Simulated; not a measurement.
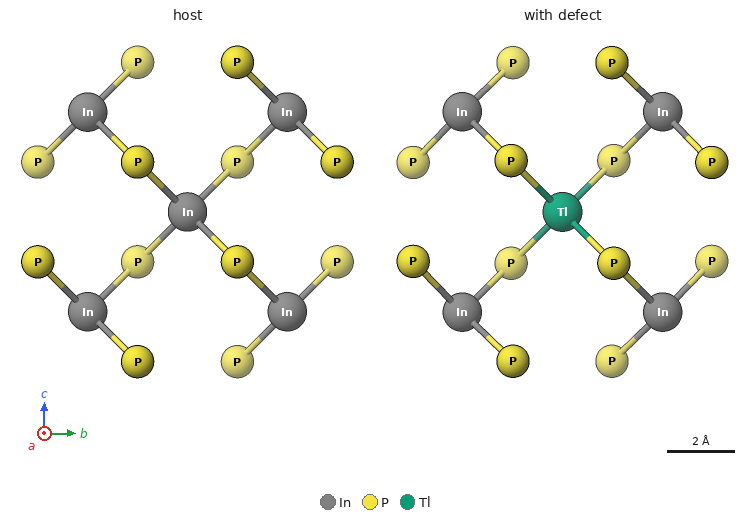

Left: perfect InP. Right: the same region with one point defect, after relaxing the atoms in a supercell of 32 sites. The picture is a ball-and-stick view of the atoms within 5.4 Å of one point, in a slice 4.2 Å thick across the line of sight, seen along the a axis.

Level of theory: DFT PBE, scalar-relativistic, plane waves, PAW. Set-up: plane-wave cutoff 420 eV; k-point mesh 2 × 2 × 2; occupations gaussian; smearing width 0.02 eV; mesh shifted by (0.5, 0.5, 0.5); collinear spin. The cell is small and the k-mesh coarse, so the numbers are rough. A uniform background neutralises the charged cell. The axes drawn are those of the host's conventional cell.

Q: Which defect is it?

A: An indium atom is replaced by thallium.

The charge state of the cell is −1.

Q: How does the lattice respond?

A: In the host the In atom has 4 P at 2.58 Å; the Tl atom ends with 4 P at 2.65 Å. Of the host's atoms, a phosphorus atom moves furthest from its site, by 0.07 Å.

Wall times with 32 atoms in the input, where recorded: PBE single point, 11 s on 4 threads of Arm Neoverse V2; PBE relaxation, 54 s on 4 threads of Intel Xeon 6975P-C (Granite Rapids). This isn't a like-for-like benchmark. The machines were shared, so the times are rough. The program was a development build.
